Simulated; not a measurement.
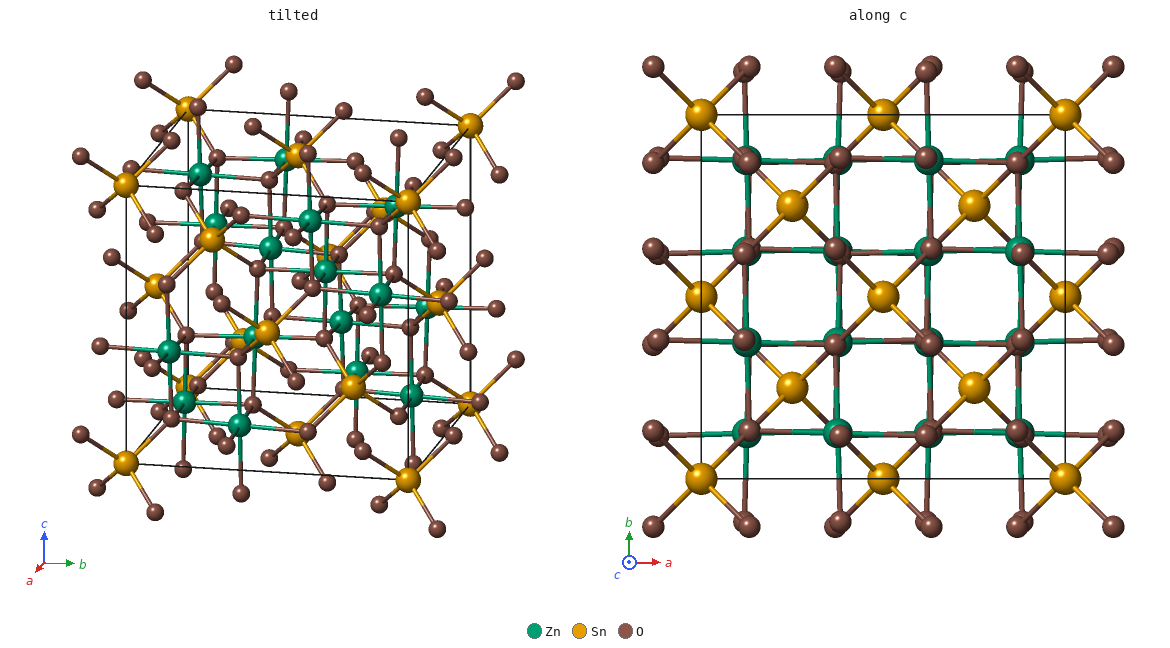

A ball-and-stick rendering, viewed slightly off an axis and along the c axis. The conventional unit cell is drawn as a box. Some neighbours outside the box are added.

Zn₂SnO₄, spinel, space group Fd-3m (No. 227), a = 8.639 Å, b = 8.639 Å, c = 8.639 Å, α = 90.00°, β = 90.00°, γ = 90.00°. Origin of the cell: a structure listed in the Materials Project. Earlier steps of the study, as a rule a relaxation of our own, may have changed the cell and positions, so they can lie some per cent off the listed ones. It went into a calculation with the program.

This one geometry was computed with an electronic-structure code (DFT, plane waves, PAW) at five levels of theory: HSE06, r2SCAN, PBE0, PBE and PBE with spin-orbit coupling. It was relaxed beforehand with r2SCAN.

> Which level gives the highest pressure at this volume, and what does that say about its equilibrium volume?

Highest: PBE (6.8 GPa) and PBE with spin-orbit coupling (6.8 GPa), which points to the largest equilibrium volume. Lowest, with the smallest volume: HSE06 (0.1 GPa), r2SCAN (0.0 GPa) and PBE0 (-0.1 GPa). Levels within 0.5 GPa of each other can't be told apart.

> How does the band gap change with the level of theory?

PBE: a gap of 0.59 eV, direct; PBE with spin-orbit coupling: a gap of 0.59 eV, direct; r2SCAN: a gap of 1.11 eV, direct; HSE06: a gap of 2.31 eV, direct; PBE0: a gap of 3.01 eV, direct.

> Collect the results in a table.

| level | cutoff (eV) | k-mesh of the run's cell | gap (eV) | pressure (GPa) |
| --- | --- | --- | --- | --- |
| HSE06 | 420 | 4×4×4 | 2.31 | 0.1 |
| r2SCAN | 500 | 6×6×6 | 1.11 | 0.0 |
| PBE0 | 420 | 4×4×4 | 3.01 | -0.1 |
| PBE | 420 | 6×6×6 | 0.59 | 6.8 |
| PBE with spin-orbit coupling | 420 | 6×6×6 | 0.59 | 6.8 |

Gaps are taken on the k-mesh or band path of each run.

Run times: 5 timed runs behind this (inputs of 14 atoms) took 6.2 to 83 s of wall time each (median 7.4 s), on one NVIDIA H100 GPU, with 2 threads of AMD EPYC 7R13 (Zen 3). For example: PBE band structure, 6.6 s; r2SCAN single point, 7.4 s; PBE0 single point, 77 s; HSE06 single point, 83 s. The times give a sense of scale, and aren't a controlled comparison. The hosts were shared with other jobs. The program was a development build.
